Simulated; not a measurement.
A structure file:

```
Co
1.0
     2.33360    0.00000    0.00000
    -1.16680    2.02096    0.00000
     0.00000    0.00000    4.06871
Co
2
Direct
  0.66667 0.33333 0.25000
  0.33333 0.66667 0.75000
```

> Describe what this structure looks like.

The element is cobalt. It belongs to space group P6_3/mmc (No. 194) and has a primitive hexagonal lattice. Prototype: hexagonal close-packed (Mg type). The cell holds two atoms. Each Co atom is coordinated by twelve Co in an anticuboctahedral arrangement at 2.33 to 2.44 Å. The bonds build a three-dimensional framework.

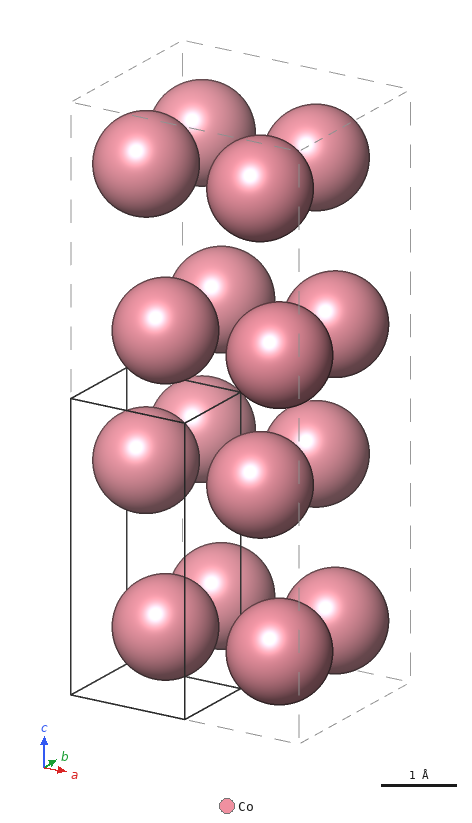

Spheres-only model, viewed slightly off an axis. A 2×2×2 array of cells is drawn; the conventional unit cell has the solid edges.

It goes back to a structure listed in the Materials Project. The cell was then strained or its atoms displaced on purpose. It was run through an electronic-structure code as a DFT input.

At this level of theory the run's own cell isn't at rest (compressed, at 25 GPa), so its distances can differ from those at equilibrium, the more so the softer the solid.

The PBEsol single point behind this (2 atoms in its input) took 18 s of wall time on 2 threads of Intel Xeon 6975P-C (Granite Rapids), with a peak memory of 0.83 GiB. The host was shared, so the time is rough. The program was a development build.
